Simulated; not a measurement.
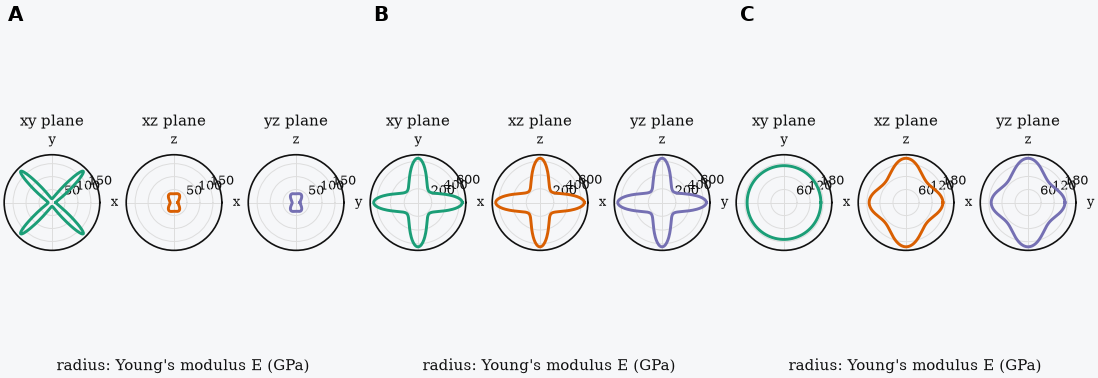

Each panel shows the Young's modulus as a function of direction in the xy, xz and yz planes for one of these solids: Si, P6_3/mmc (No. 194), 20.1 Å³/atom; SnO, P4/nmm (No. 129), 17.8 Å³/atom; WO₃, Pm-3m (No. 221), 13.8 Å³/atom.

Computed with an electronic-structure code: plane-wave DFT, no spin polarisation; elastic constants in Voigt order on the axes of the given cell. Level: PBE.

**Which panel belongs to which solid?**

A is SnO (E along x, y, z: 14.8, 14.8, 33.7 GPa); B is WO₃ (E along x, y, z: 644, 644, 644 GPa); C is Si (E along x, y, z: 170, 170, 204 GPa).

For WO₃, limits of the calculation: cell stressed by over 3 GPa.

Timing: 3 timed runs behind this (PBE elastic-constant; inputs of 4 atoms) took 5.7 to 90 s of wall time each, on one thread of Intel Xeon at 2.3 GHz. The hosts were shared with other jobs. The program was a development build.
